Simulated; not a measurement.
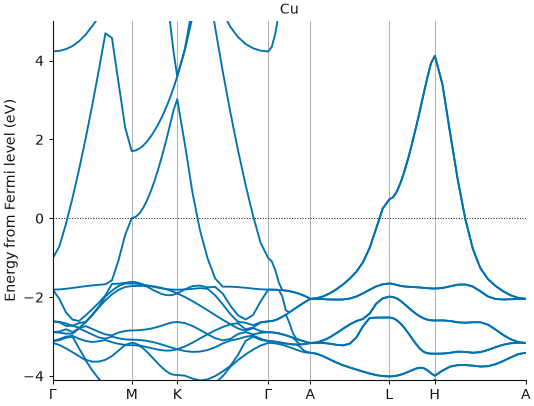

Band structure. Energies are counted from the Fermi level. The path runs straight from each named point to the next.

### What lattice type does the k path imply?

A hexagonal (primitive) lattice: the path Γ–M–K–Γ–A–L–H–A runs through the special points of its Brillouin zone.

Calculation on hcp Cu, space group P6_3/mmc (No. 194), 2 atoms in the cell; a = 2.534 Å, c = 4.113 Å (hexagonal axes).

Level of theory: PBEsol, all-electron LAPW, non-relativistic, no spin polarisation, no spin-orbit coupling, 12×12×7 k mesh, Fermi-Dirac smearing of 0.05 eV.

### Metal, semiconductor or insulator?

A metal: 2 bands cross the Fermi level along this path.

The cell is at 3 GPa in this functional. This isn't the form of Cu at room conditions, which is fcc. Bands are joined in order of energy, so crossings between the computed points show as kinks or gaps.

The PBEsol band structure behind this (2 atoms in its input) took 40 s of wall time on one thread of Intel Xeon at 2.5 GHz (Skylake/Cascade Lake), with a peak memory of 0.38 GiB. The host was shared, and the program was a development build.
